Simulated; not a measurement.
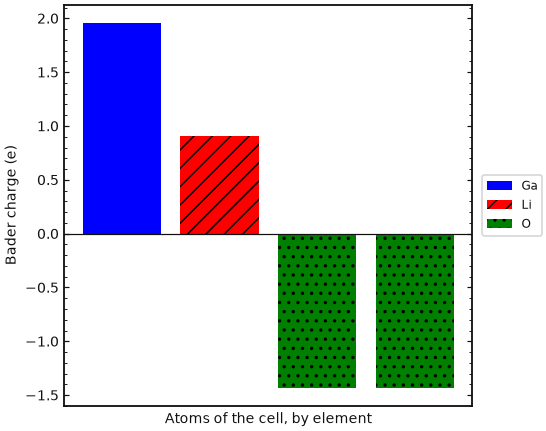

Bader charges of the atoms (positive: electrons lost).

This input was run:

```
crystal:
  lattice:
    - [1.4539037237, 0.8394117062, 4.8029259638]
    - [-1.4539037237, 0.8394117062, 4.8029259638]
    - [0.0, -1.6788234125, 4.8029259638]
  atoms:
    - { symbol: Li, position: [0.0, 0.0, 0.0] }
    - { symbol: Ga, position: [0.5, 0.5, 0.5] }
    - { symbol: O, position: [0.2414715278, 0.2414715278, 0.2414715278] }
    - { symbol: O, position: [0.7585284722, 0.7585284722, 0.7585284722] }
basis:
  ecutwfc: 500
kpoints:
  mp_grid: { grid: [9, 9, 9] }
  band_path:
    path:
      - [[0.0, 0.0, 0.0], [0.5, 0.5, 0.5], [0.81297009, 0.18702991, 0.5]]
      - [[0.5, -0.18702991, 0.18702991], [0.5, 0.0, 0.0], [0.0, 0.0, 0.0], [0.34351496, -0.34351496, 0.0]]
      - [[0.65648504, 0.0, 0.34351496], [0.5, 0.0, 0.5], [0.0, 0.0, 0.0]]
    npoints: 14
hamiltonian:
  xc: r2scan
scf:
  occupations: { method: gaussian, width: 0.02 }
  n_extra_bands: 10
output:
  forces: true
  stress: true
  eigenvalues: true
  populations: true
  dos: { projected: true, de: 0.02, nscf_kmesh: { grid: [14, 14, 14] } }
  bader: true
```

Launched with:
```bash
dft run input.yaml --threads 1 --pin off --max-ram 2560MiB --backend cpu --events-out ev --progress --plain --runs-dir out
```

**What are the charges by element?**

The Bader charges are Ga +1.96 e, Li +0.90 e and O −1.43 e. Summed over the cell, Ga gives up most (2.0 e) and O takes most (2.9 e).

Run time: the r2SCAN single point behind this (4 atoms in its input) needed 45 s of wall time on one thread of Arm Neoverse V2. The host was shared with other jobs. The program was a development build.
